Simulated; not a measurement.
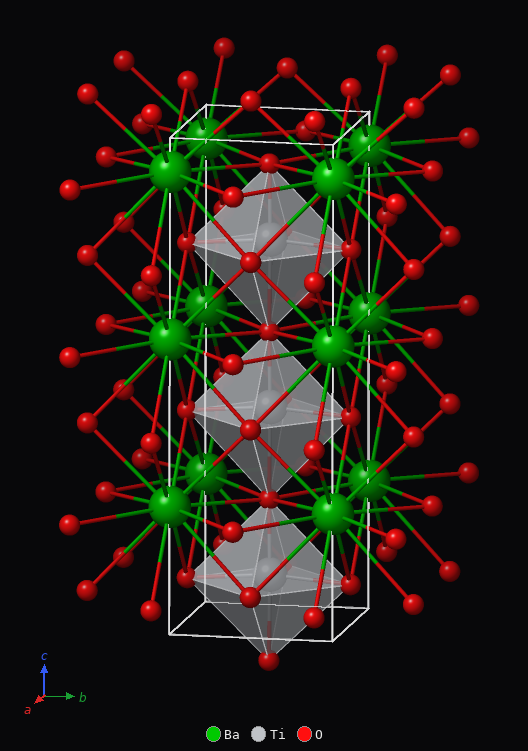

The crystal in a polyhedral representation, seen slightly off an axis. The parallelepiped is the conventional unit cell. Some neighbours outside the box are added.

BaTiO3, space group Pm (No. 6), a = 4.05 Å, b = 3.96 Å, c = 12.01 Å, α = 90.00°, β = 90.33°, γ = 90.00°.

Setup: unnamed code, DFT r2SCAN, scalar-relativistic, plane waves, PAW; a basis cut at 500 eV, k-points about 0.26 Å⁻¹ apart, Gaussian smearing of 0.05 eV, no spin polarisation.

**What is the band gap, if any?**

A semiconductor at this level, with a gap of 2.61 eV on the k-mesh (the true edges may lie between mesh points, so the gap can be somewhat smaller).

**Under what pressure is the structure?**

The computed pressure is 2.0 GPa (compressed: it would expand).

The starting point was a structure as deposited in the Crystallography Open Database. The crystal was then opened or pressed together across a cut. It went into a calculation with the program.

At this level of theory the run's own cell isn't at rest (forces up to 0.7 eV/Å), so its distances can differ from those at equilibrium, the more so the softer the solid.

Time and hardware: the r2SCAN single point behind this (15 atoms in its input) took 43 s (wall time) on 2 threads of Intel Xeon at 2.7 GHz, with a peak memory of 1 GiB. Command: `dft run input.yaml --threads 2 --pin off --max-ram 5120MiB --backend cpu --events-out ev --progress --plain --runs-dir out`. The host was shared with other jobs. The program was a development build.
